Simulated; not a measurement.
System: Cu (space group Fm-3m).

Calculation: plane-wave DFT, no spin polarisation; energies at scaled volumes of the given cell, shape and fractions fixed, counted from the fit's minimum, third-order Birch-Murnaghan fit. All runs: no spin polarisation.

```tsv
setting	value
occupations	Fermi–Dirac
smearing width	0.05 eV
potentials	built-in PAW
```

Settings that differ: r2SCAN: density cutoff 2000 eV, wave cutoff 500 eV, k mesh 13×13×13; PBE: density cutoff 1680 eV, wave cutoff 420 eV, k mesh 13×13×13; HSE06: density cutoff 1680 eV, wave cutoff 420 eV, k mesh 8×8×8; PBE0: density cutoff 1680 eV, wave cutoff 420 eV, k mesh 8×8×8.

Predict the energy against volume, with one curve for each functional. The cases: r2SCAN; PBE; HSE06; PBE0.

The fitted equilibrium volumes, smallest first, are r2SCAN 11.432, PBE 11.946, PBE0 12.041, HSE06 12.059 Å³/atom. The fitted bulk moduli, smallest first, are HSE06 125.8, PBE0 127.2, PBE 141.8, r2SCAN 163.7 GPa.

r2SCAN:
```
volume (Å³/atom)  energy (meV/atom)
           11.10               5.16
           11.34               0.40
           11.57               0.89
           11.81               6.00
           12.05              15.20
           12.28              27.98
           12.52              43.94
```

PBE:
```
volume (Å³/atom)  energy (meV/atom)
           11.10              30.59
           11.34              15.22
           11.57               5.46
           11.81               0.70
           12.05               0.37
           12.28               3.97
           12.52              11.06
```

HSE06:
```
volume (Å³/atom)  energy (meV/atom)
           11.10              35.44
           11.34              19.23
           11.57               8.36
           11.81               2.11
           12.05              -0.01
           12.28               1.56
           12.52               6.36
```

PBE0:
```
volume (Å³/atom)  energy (meV/atom)
           11.10              34.41
           11.34              18.43
           11.57               7.81
           11.81               1.83
           12.05              -0.01
           12.28               1.85
           12.52               6.95
```

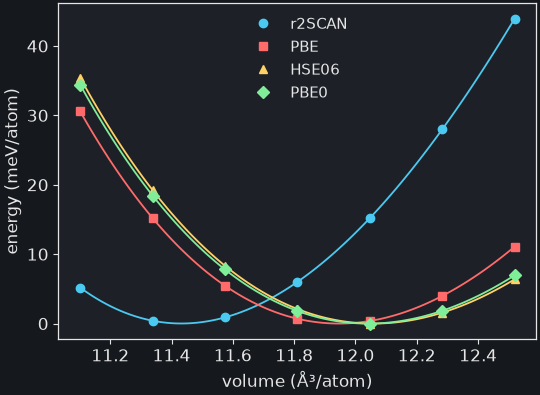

Caveats: coarse k mesh (HSE06, PBE0).

Cost: 32 timed runs behind this needed 0.66 to 93 s of wall time each (median 10 s), on 2 threads of AMD EPYC 7R13 (Zen 3) or Arm Neoverse V1, plus one NVIDIA H100 GPU for 14 of the runs. For example: PBE single point (7 runs), 0.66 to 0.71 s each on 2 threads; r2SCAN single point (7 runs), 1.3 to 1.7 s each on 2 threads; r2SCAN equation of state, 9.9 s on 2 threads; PBE0 single point (7 runs), 11 to 17 s each on one NVIDIA H100 GPU, with 2 threads; PBE0 equation of state, 91 s on 2 threads; HSE06 equation of state, 93 s on 2 threads. The times give a sense of scale, and aren't a controlled comparison. The hosts were shared, and the program was a development build.
